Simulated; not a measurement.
# Bi$_{7}$Cl$_{8}$O$_{8}$ (cell with a defect): what the fields show

Input

```
crystal:
  lattice:
    - [0.0, 7.7591933812, 0.0]
    - [7.7591933812, 0.0, 0.0]
    - [-3.8795966906, -3.8795966906, -7.3690376165]
  atoms:
    - { symbol: Bi, position: [0.6643883106, 0.4143883106, 0.8287766212] }
    - { symbol: Bi, position: [0.1643883106, 0.9143883106, 0.8287766212] }
    - { symbol: Bi, position: [0.6643883106, 0.9143883106, 0.8287766212] }
    - { symbol: Bi, position: [0.1643883106, 0.4143883106, -0.1712233788] }
    - { symbol: Bi, position: [0.5856116894, 0.8356116894, 0.1712233788] }
    - { symbol: Bi, position: [0.0856116894, 0.3356116894, 0.1712233788] }
    - { symbol: Bi, position: [0.5856116894, 0.3356116894, 0.1712233788] }
    - { symbol: Cl, position: [0.9251424984, 0.6751424984, 0.3502849969] }
    - { symbol: Cl, position: [0.4251424984, 0.6751424984, 0.3502849969] }
    - { symbol: Cl, position: [0.9251424984, 0.1751424984, 0.3502849969] }
    - { symbol: Cl, position: [0.4251424984, 0.1751424984, 0.3502849969] }
    - { symbol: Cl, position: [0.3248575016, 0.0748575016, 0.6497150031] }
    - { symbol: Cl, position: [0.8248575016, 0.0748575016, 0.6497150031] }
    - { symbol: Cl, position: [0.3248575016, 0.5748575016, 0.6497150031] }
    - { symbol: Cl, position: [0.8248575016, 0.5748575016, 0.6497150031] }
    - { symbol: O, position: [0.5, 0.5, 0.0] }
    - { symbol: O, position: [0.0, 0.5, 0.0] }
    - { symbol: O, position: [0.5, 0.0, 0.0] }
    - { symbol: O, position: [0.0, 0.0, 0.0] }
    - { symbol: O, position: [0.75, 0.75, 0.0] }
    - { symbol: O, position: [0.25, 0.75, 0.0] }
    - { symbol: O, position: [0.75, 0.25, 0.0] }
    - { symbol: O, position: [0.25, 0.25, 0.0] }
basis:
  ecutwfc: 420
kpoints:
  mp_grid: { grid: [4, 4, 4] }
hamiltonian:
  xc: pbesol
scf:
  occupations: { method: gaussian, width: 0.05 }
output:
  forces: true
  stress: true
  eigenvalues: true
  write_density: true
  write_potential: true
  elf: true
  volumetric_format: npy
relax:
  adjacent_minimum: "off"
  f_tol: 0.02
  max_steps: 50
```

Run with:

```sh
dft run input.yaml --threads 4 --pin off --max-ram 9216MiB --backend cpu --events-out ev --progress --plain --runs-dir out
```

The fields are those of the relaxed geometry.

Computed without spin polarisation.

Method: DFT PBEsol, scalar-relativistic, plane waves, PAW.

The density is the valence pseudo-density of a PAW calculation; it isn't the true density close to the nuclei.

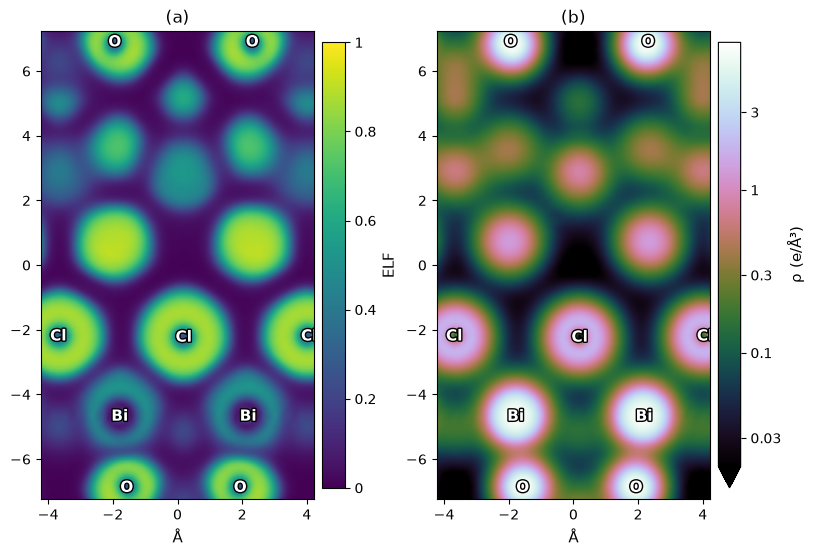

Figure 1. (a) electron localisation function; (b) valence pseudo-density on the (101) plane of the calculation cell.

Describe what can be read from this map.

Answer. The plane passes through Bi, Cl and O nuclei. Atoms just off the plane (Bi, 0.9 Å away and Cl, 0.7 Å away) can leave unmarked features too. Bi–O (2.21 Å): ρ at the midpoint is about 0.6 e/Å³; the ELF peaks at about 0.80 in the valence shell of O, 0.6 Å from its nucleus, and drops to about 0.25 between the two atoms: no shared electron pair shows on this line. Bi–Cl (3.15 Å): the density is about 0.15 e/Å³ at the midpoint; the ELF is about 0.15 at the midpoint: no localised pair shows between them. Between the atoms the lowest density in this plane is 0.01 e/Å³. The ELF also peaks beside Cl and O, away from the bonds: lone-pair regions. The features right at Bi lie inside the PAW spheres, where the map follows smoothed inner orbitals and isn't to be read closely.

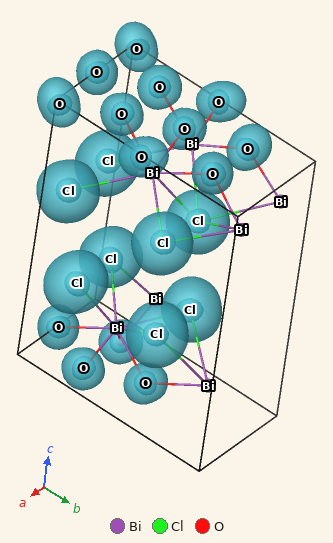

Figure 2. Isosurface of the electron localisation function at 0.75 (cyan), seen slightly off an axis. Core shells and regions of very low density are left out. Sticks mark near contacts.

Where are the electrons localised?

Answer. The surface consists of eight regions wrapped around Cl (the valence shell of each) and eight regions wrapped around O (the valence shell of each), counted in one cell of 23 atoms. Regions shared between cells count once. Along the contacts the grid gives the following. Bi–O (2.20 Å): the ELF peaks at about 0.80 in the valence shell of O, 0.6 Å from its nucleus, and drops to about 0.25 between the two atoms; no localised pair shows between them. Bi–Cl (2.77 Å): the ELF peaks at about 0.85 in the valence shell of Cl, 0.8 Å from its nucleus, and drops to about 0.25 between the two atoms.

Metal or insulator at this level of theory?

Answer. It has no gap at the Fermi level at this level of theory.

Time and hardware: the PBEsol relaxation behind this (23 atoms in its input) took 2.8 min of wall time on 4 threads of Intel Xeon Platinum 8488C (Sapphire Rapids), with a peak memory of 1.7 GiB. The host was shared with other jobs. The program was a development build.
